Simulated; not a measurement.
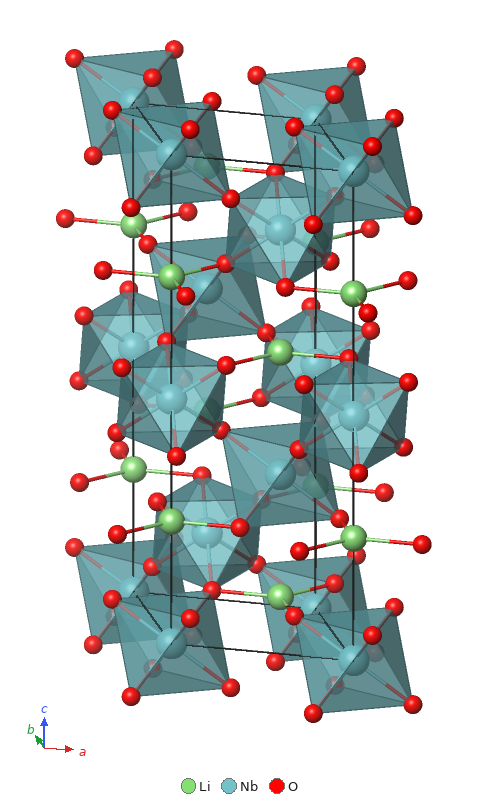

The figure gives a polyhedral picture of the atoms, viewed from a general direction. The edges of the conventional unit cell are marked. A few atoms beyond the faces are included.

Give a description of the structure.

- It has the composition LiNbO3.
- Space group R-3c (No. 167), lattice rhombohedral (trigonal R).
- The cell comprises 6 formula units: 6 Li, 6 Nb, 18 O.
- The polyhedra are NbO6 octahedra; they share corners.
- Around each Li lie three O in a trigonal planar arrangement. Nb is linked to six O in an octahedral arrangement. O is coordinated by two Nb and one Li.
- The bonds build a three-dimensional framework.

The structure comes from a structure as deposited in the Crystallography Open Database. Earlier steps of the study, as a rule a relaxation of our own, may have changed the cell and positions, so they can lie some per cent off the listed ones. It was the input of a calculation with the program.

Cost: a run of the calculation behind this (10 atoms in its input, 2 SCF iterations) needed 9.2 s on 2 threads of virtual AMD Turin (Zen 5), with a peak memory of 0.47 GiB. The host was shared, so the time is rough. The program was a development build.
